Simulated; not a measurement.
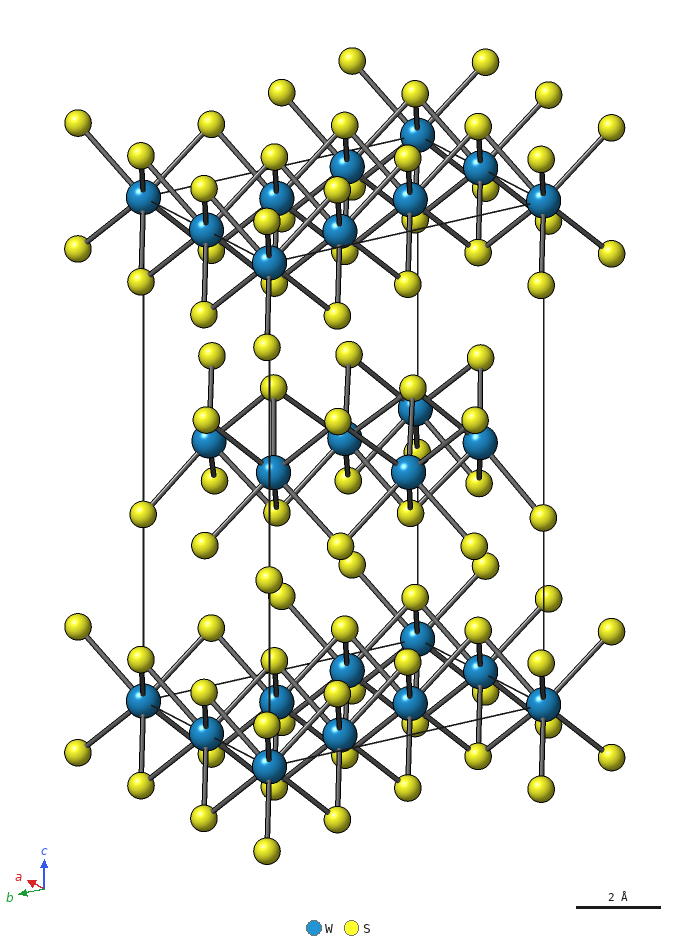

View from a general direction, drawn as a ball-and-stick model. The outline marks the cell (the run's own, in a reduced setting). Some neighbours outside the box are added.

Size of the cell: a = 6.360 Å, b = 8.413 Å, c = 12.500 Å, α = 90.00°, β = 90.00°, γ = 100.89°.

A stick is drawn for S–W up to 3.03 Å (cut-off distances).

The composition is W12S23.

### What lies around S?

Each S has three W in a trigonal pyramidal arrangement at about 2.4 to 2.5 Å.

### How far does the bonding extend?

The contacts within bonding distance build WS2 and W6S11 layers parallel to (001).

Provenance: a structure as deposited in the Crystallography Open Database, repeated into a supercell with a point defect put in. The atoms were relaxed in a fixed cell with DFT, PBE, plane-wave PAW, scalar-relativistic.

The run behind this (35 atoms in its input) took 5.9 min of wall time on 4 threads of Arm Neoverse V1, with a peak memory of 3.5 GiB. The host was shared, so the time is rough. The program was a development build.
